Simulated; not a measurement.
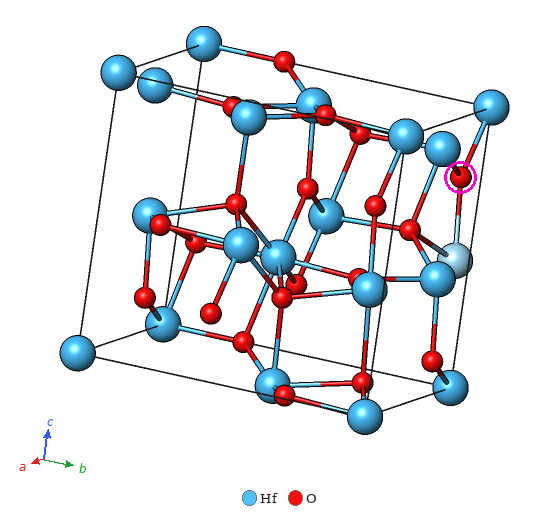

The figure gives a ball-and-stick picture of the atoms, viewed slightly off an axis. The cell (the run's own, in a reduced setting) is drawn as a box. The neighbours of the ringed atom that lie outside the box are added in fainter colours.

Size of the cell: a = 6.70 Å, b = 7.24 Å, c = 7.24 Å, α = 90.63°, β = 116.29°, γ = 116.29°.

A stick is drawn for Hf–O up to 2.57 Å (cut-off distances).

The composition is Hf$_{8}$O$_{15}$.

Question: Is the bonded network molecular, chain-like, layered or three-dimensional?

Answer: The bonds build a three-dimensional framework.

Question: What sits at the ringed site, and what is around it?

Answer: It is an oxygen atom, bonded to three Hf at about 2.0 to 2.1 Å.

It derives from a structure listed in the Materials Project, repeated into a supercell with a point defect put in. The atoms were relaxed in a fixed cell with DFT, PBE, plane-wave PAW, scalar-relativistic.

At this level of theory the cell isn't at rest (compressed, at 9 GPa), so its distances can differ from those at equilibrium, the more so the softer the solid.

Run time: the run behind this (23 atoms in its input) took 13 min of wall time on 4 threads of Arm Neoverse N1, with a peak memory of 2.2 GiB. Launch command: `dft run input.yaml --threads 4 --pin off --max-ram 8192MiB --backend cpu --events-out ev --progress --plain --runs-dir out`. The host was shared with other jobs. The program was a development build.
